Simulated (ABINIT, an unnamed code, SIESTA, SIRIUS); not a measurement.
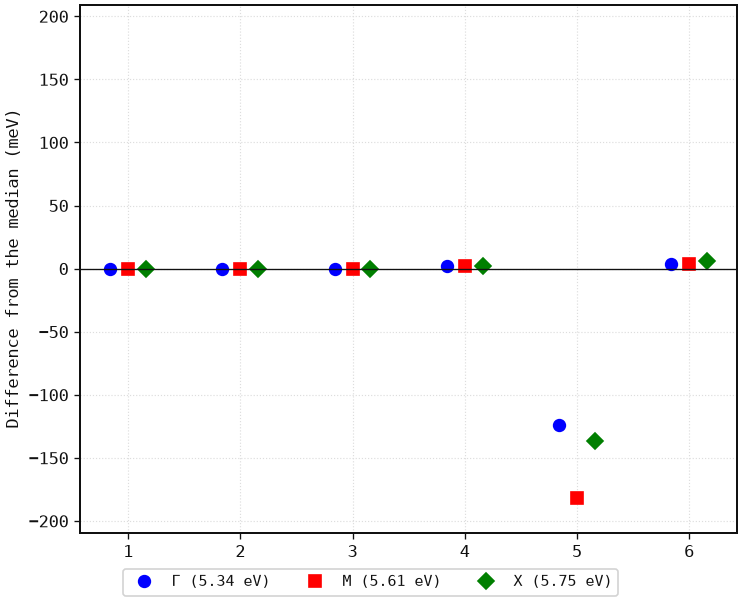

Lowest conduction level at each named k point, counted from the valence-band top at Γ, for rutile-type CaCl₂, space group P4_2/mnm, 6 atoms in the cell; a = 6.405 Å, c = 4.184 Å (tetragonal axes). Six runs by four programs used PBE (no spin polarisation, no spin-orbit coupling) on the same cell and 4×4×7 k mesh. The plot shows each result less the median of the plane-wave and all-electron runs, which the legend gives.

The programs are ABINIT, the unnamed code, the unnamed code (PAW made for the crystal), unnamed-code LAPW, SIESTA and SIRIUS LAPW. Which number lies farthest out, and which program is it likely to be?

Answer. Number 5, off by −182 meV at M; it is SIESTA (local basis). The numbers: 1 unnamed-code LAPW; 2 the unnamed code; 3 the unnamed code (PAW made for the crystal); 4 ABINIT; 5 SIESTA; 6 SIRIUS LAPW.

The plane-wave and all-electron programs (unnamed code, the unnamed code (PAW made for the crystal), SIRIUS LAPW, unnamed-code LAPW and ABINIT) agree within 7 meV at these points. SIESTA departs by up to −182 meV (at M).

| program | kind | valence electrons | Γ (eV) | M (eV) | X (eV) |
| --- | --- | --- | --- | --- | --- |
| unnamed-code LAPW | all-electron | – | 5.338 | 5.614 | 5.747 |
| unnamed code | plane waves | 48 | 5.338 | 5.614 | 5.747 |
| unnamed code (PAW made for the crystal) | all-electron | – | 5.338 | 5.614 | 5.747 |
| ABINIT | plane waves | 48 | 5.340 | 5.616 | 5.749 |
| SIESTA | local basis | 48 | 5.214 | 5.432 | 5.610 |
| SIRIUS LAPW | all-electron | – | 5.342 | 5.618 | 5.753 |

Settings. all-electron LAPW, Fermi-Dirac smearing of 0.05 eV (unnamed code). Unnamed-code PAW, 420 eV cutoff, Fermi-Dirac smearing of 0.05 eV (unnamed code). PAW data sets made for the crystal, fixed occupations (unnamed code). JTH PAW PBE v2.0, 680 eV cutoff, Fermi-Dirac smearing of 0.05 eV (ABINIT 10.8.3 (patched build)). PseudoDojo 0.4 standard (PBE files), Fermi-Dirac smearing of 0.05 eV (SIESTA 5.4.2). all-electron FP-LAPW, Fermi-Dirac smearing of 0.05 eV (SIRIUS 7.12.0).

LDA, GGA and most meta-GGA functionals understate gaps. The cell comes from a database of computed structures, and whether it is the stable form of this composition wasn't checked. unnamed-code LAPW: some modes are imaginary. SIESTA: the basis of atomic orbitals isn't converged, which shifts gaps and empty levels.

Cost: PBE single point in the unnamed code (6 atoms), 8.1 s on 2 threads; PBE phonon run in the unnamed code, 78 s on 4 threads. The times give a sense of scale. The hosts were shared with other jobs. The unnamed code was a development build.
